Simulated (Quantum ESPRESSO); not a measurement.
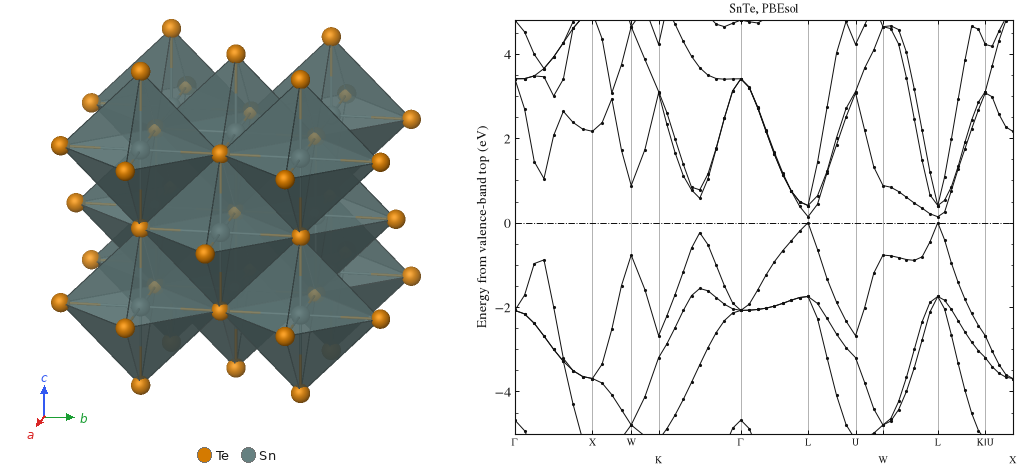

Band structure, beside the structure. Energies are counted from the top of the valence band. The path has few k points, so lines between them are rough.

System: rocksalt SnTe, space group Fm-3m (No. 225), 2 atoms in the primitive cell.

```
Te Sn
1.0
     0.00000    3.15085    3.15085
     3.15085    0.00000    3.15085
     3.15085    3.15085    0.00000
Te Sn
1 1
Direct
  0.50000 0.50000 0.50000
  0.00000 0.00000 0.00000
```

Level of theory: PBEsol, PseudoDojo 0.4.1 SR PBE standard, no spin polarisation, no spin-orbit coupling, 7×7×7 k mesh, 1088 eV cutoff, Fermi-Dirac smearing of 0.05 eV; code Quantum ESPRESSO 7.5.

Question: Is there a gap? Give its size, its kind and where the band edges lie.

Answer: The bands leave a gap. The gap along this path is 0.14 eV and direct: both edges lie at L.

Question: How many bands meet at the valence-band top?

Answer: The top valence level at L is a single band, not degenerate (spin aside).

Question: What are the direct gaps at U, K and L?

Answer: The direct gaps are 5.75 eV at U, 5.75 eV at K and 0.14 eV at L.

The potentials were made for another functional. Spin-orbit coupling is left out, which matters for Te and Sn and can close so small a gap.

The PBEsol band structure behind this (2 atoms in its input) took 69 s (wall time) on 2 MPI ranks of Arm Neoverse V1. The host was shared with other jobs.
